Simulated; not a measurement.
Misses of the computed band gap against measured values for 7 crystals, in order of the measured value (0.19 to 7.77 eV). Calculated with an electronic-structure code for static lattices; spin-orbit coupling is off unless named.

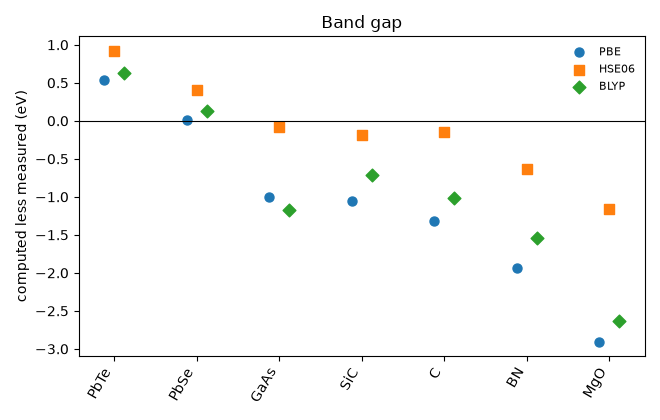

Q: Which level lies closest to the measurements, and where is the worst miss?

A: HSE06 lies closest. Mean absolute errors: HSE06 0.51, BLYP 1.12, PBE 1.25 eV; mean signed errors: PBE -1.10, HSE06 -0.13, BLYP -0.90. The worst miss is PBE on MgO (-2.91). Measured values are compiled from printed reference works.

Cost: 20 of the runs behind this took 3.8 s to 23 min of wall time each (median 11 s), on one thread of various AMD EPYC, Arm Neoverse and Intel Xeon processors. Shared hosts; development build.
